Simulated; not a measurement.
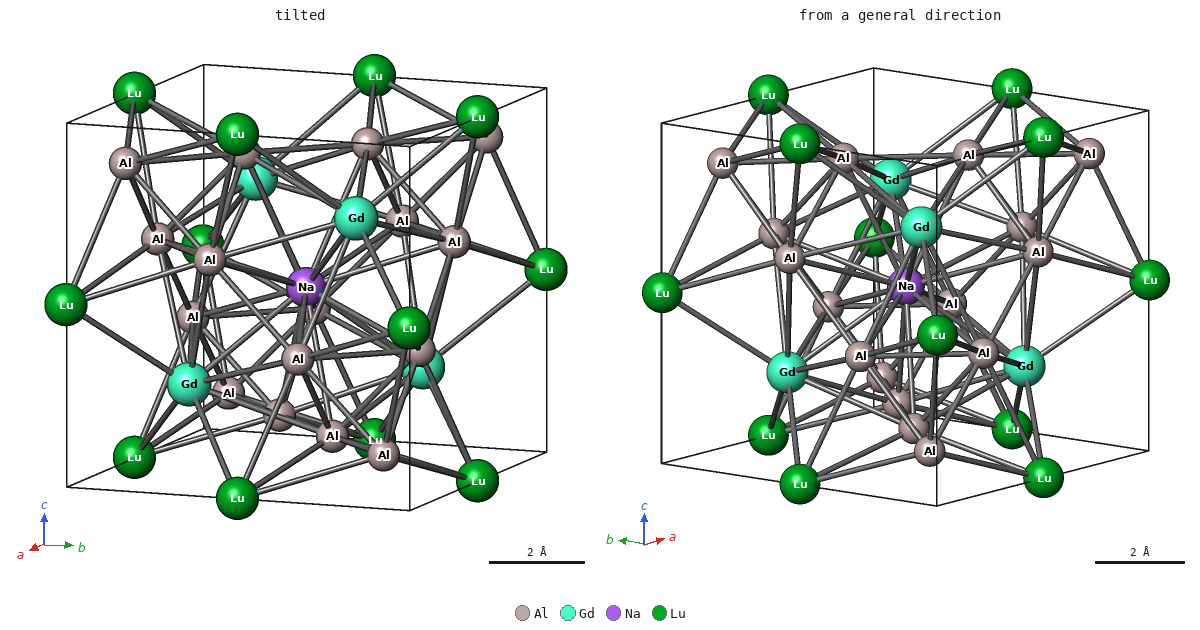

Shown here is a ball-and-stick view of the crystal, taken slightly off an axis and from a general direction. Thin lines show the supercell, with boundary atoms drawn in all their periodic places. The host is GdLuAl₄, in a cell of 24 sites, and the cell is neutral.

Q: Describe the defect.

A: Sodium on a lutetium site (a substitutional impurity). It is bonded to twelve Al and four Gd (about 3.3 Å to Al, 3.3 Å to Gd).

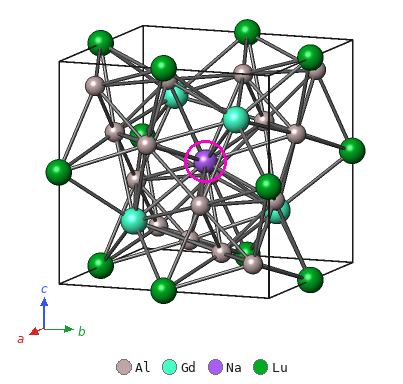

The same cell with a ring at the defect's site.

The atoms were relaxed in the host's cell with the program, DFT PBE, scalar-relativistic, plane waves, PAW.

The PBE relaxation behind this (24 atoms in its input) took 4.5 min on 8 threads of Arm Neoverse V1, with a peak memory of 3.5 GiB. The machine was shared, and the program was a development build.
